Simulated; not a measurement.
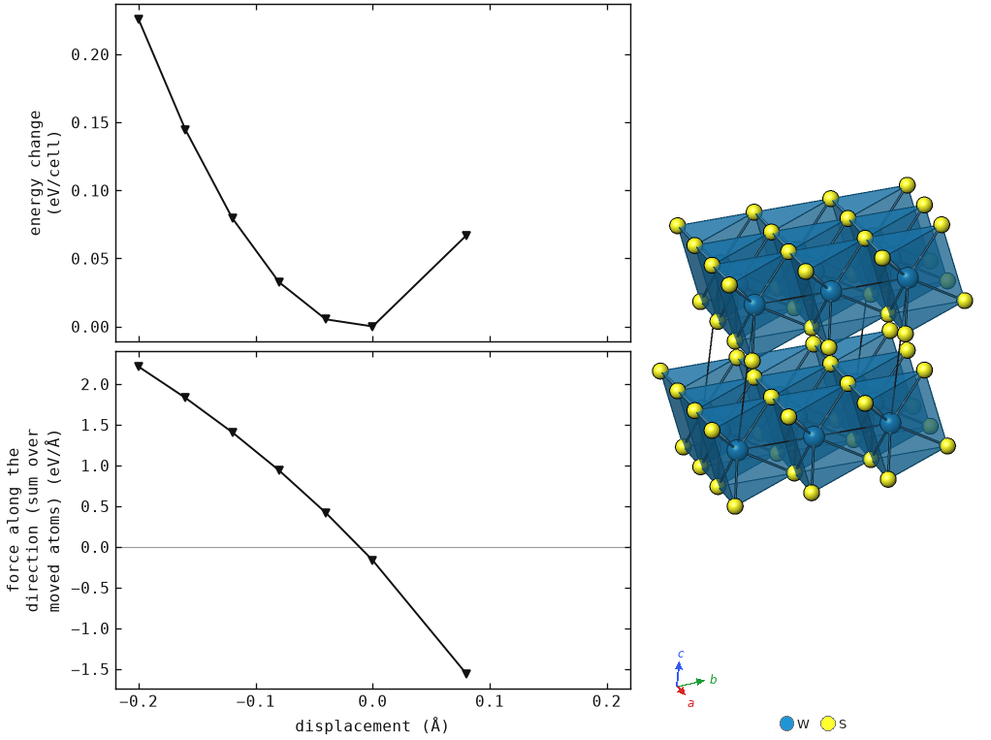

Plotted: energy change and force along the direction (sum over moved atoms) against displacement for WS₂, space group R3m (No. 160). The cell is drawn beside the plot.

The given structure:
```
CELL_PARAMETERS angstrom
3.15800 5.46982 0.00000
-3.15800 5.46982 0.00000
0.00000 3.64655 6.16333
ATOMIC_POSITIONS crystal
W 0.00000 0.00000 0.00000
W 0.00000 0.50000 0.00000
W 0.50000 0.00000 0.00000
W 0.50000 0.50000 0.00000
S 0.24970 0.24970 0.25090
S 0.24970 0.74970 0.25090
S 0.74970 0.24970 0.25090
S 0.74970 0.74970 0.25090
S 0.41900 0.41900 0.74300
S 0.41900 0.91900 0.74300
S 0.91900 0.41900 0.74300
S 0.91900 0.91900 0.74300
```

Method: one atom of a crystal moved along a line, all else fixed, by plane-wave density functional theory with PAW datasets, free energies less that of the undisturbed cell; scalar-relativistic. Level: r2SCAN, no spin polarisation.

| setting | value |
| --- | --- |
| wave cutoff | 500 eV |
| k mesh | 6×6×6 |
| occupations | Gaussian |
| smearing width | 0.05 eV |
| k shift | (0, 0, 0) (mesh steps) |
| start | as given |
| moved atom | 5 |
| direction | (−0.6605, −0.3813, −0.6468) (Cartesian unit vector) |

The points at displacement 0.12 Å, 0.16 Å and 0.20 Å are left out of the plot. What values does the calculation give there?

| displacement (Å) | energy change (eV/cell) | force along the direction (sum over moved atoms) (eV/Å) |
| --- | --- | --- |
| 0.12 | 0.1456 | −2.39 |
| 0.16 | 0.2598 | −3.34 |
| 0.20 | 0.4145 | −4.41 |

Keep in mind: reference crystal is not relaxed.

Time and hardware: 10 of the runs behind this (r2SCAN single point; inputs of 12 atoms) needed 83 s to 3.2 min of wall time each (median 2.3 min), on 2 threads of Arm Neoverse N1. Launch command: `dft run input.yaml --threads 2 --pin off --max-ram 5120MiB --backend cpu --events-out ev --progress --plain --runs-dir out`. The hosts were shared, so the times are rough. The program was a development build.
